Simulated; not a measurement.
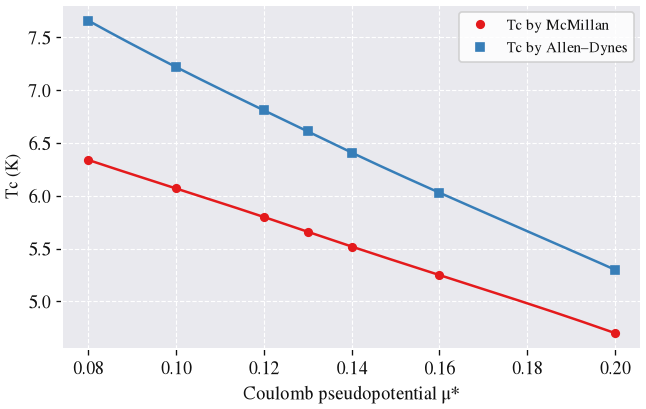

The figure shows the Tc by McMillan and Tc by Allen–Dynes against Coulomb pseudopotential μ* for TlBi₂, space group P6/mmm (No. 191).

Cell as given: a = 5.718 Å, b = 5.718 Å, c = 3.444 Å, α = 90.00°, β = 90.00°, γ = 120.00°; 3 atoms.

Computed with an electronic-structure code: plane-wave density functional theory, PAW datasets, Methfessel-Paxton smearing 0.2 eV: electron-phonon coupling from a displaced supercell and closed forms of the transition temperature against the Coulomb pseudopotential; spin fluctuations left out. Level: PBE, no spin polarisation.

- PAW set: soft_2
- wave cutoff: 420 eV
- k mesh: 8×8×10
- supercell: (2, 2, 2)
- fine mesh: 16×16×20

Question: How does the Tc by McMillan vary with Coulomb pseudopotential μ*?

Answer: It falls from 6.34 K at Coulomb pseudopotential μ* 0.08 to 4.70 K at 0.20.

Question: Read off the course of the Tc by Allen–Dynes.

Answer: It falls from 7.66 K at Coulomb pseudopotential μ* 0.08 to 5.30 K at 0.20.

Question: What does the calculation give for the electron-phonon coupling λ?

Answer: 1.99.

Limits of the calculation: no spin-orbit coupling, which matters for these elements; not converged in the fine mesh; small supercell, couplings not converged in it.

The PBE phonon run behind this took 2.4 min (wall time) on 8 threads of Intel Xeon 6975P-C (Granite Rapids), with a peak memory of 8.7 GiB. Launch command: `dft run input.yaml --threads 8 --pin off --max-ram 15360MiB --backend cpu --events-out ev --progress --plain --runs-dir out`. The host was shared, so the time is rough. The program was a development build.
